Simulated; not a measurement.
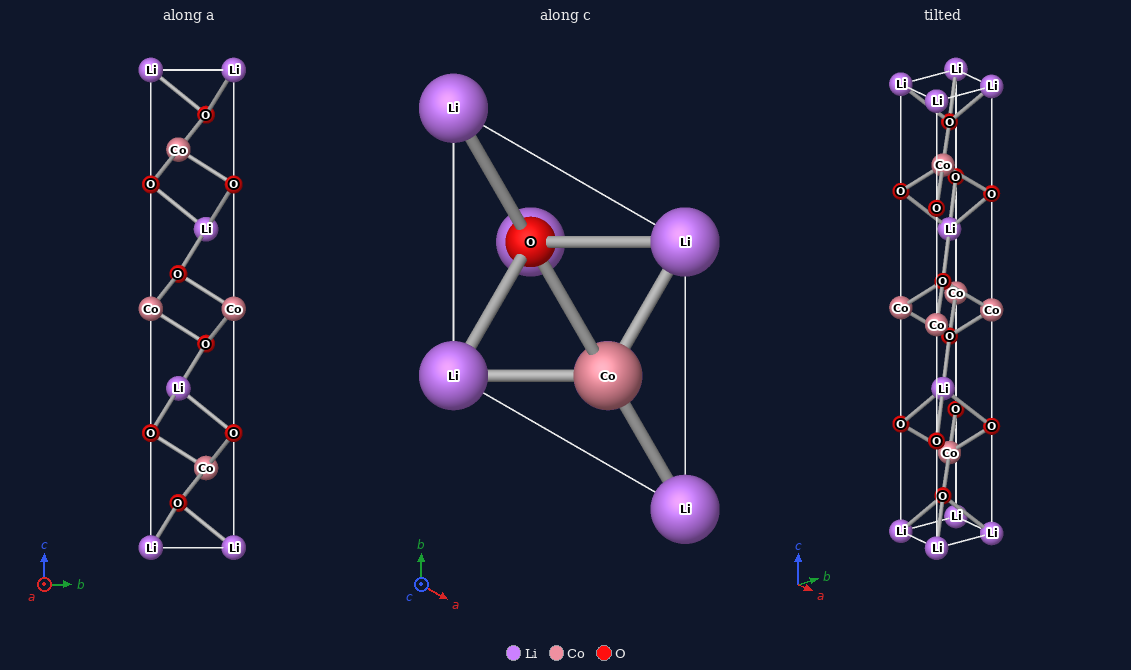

The figure gives a ball-and-stick picture of the atoms, viewed along the a axis, along the c axis and slightly off an axis. The parallelepiped is the conventional unit cell.

The lattice constants are a = 2.81 Å, b = 2.81 Å, c = 14.05 Å, α = 90.00°, β = 90.00°, γ = 120.00°.

**What is the chemical formula?**

LiCoO2. The cell holds 3 Li, 3 Co, 6 O, counting shared atoms by their share.

**Which Bravais lattice does it have?**

Rhombohedral (trigonal R) lattice; the crystal system is trigonal.

**Give the space group.**

R-3m (No. 166), with Li on 3a, Co on 3b and O on 6c.

**Structure type?**

Α-NaFeO₂ type.

**Describe the connectivity.**

With all bonds counted the structure is a three-dimensional framework. Leaving out the bonds to Li, what remains is CoO2 layers parallel to (001).

The cell started as a measured structure from the Crystallography Open Database. Earlier steps of the study may have refined or changed the cell and positions. It was the input of a calculation with the program.

At this level of theory the cell isn't at rest (compressed, at 4 GPa), so its distances can differ from those at equilibrium, the more so the softer the solid.

Cost: the run behind this (8 atoms in its input) took 11 s of wall time on 2 threads (processor not recorded). The program was a development build.
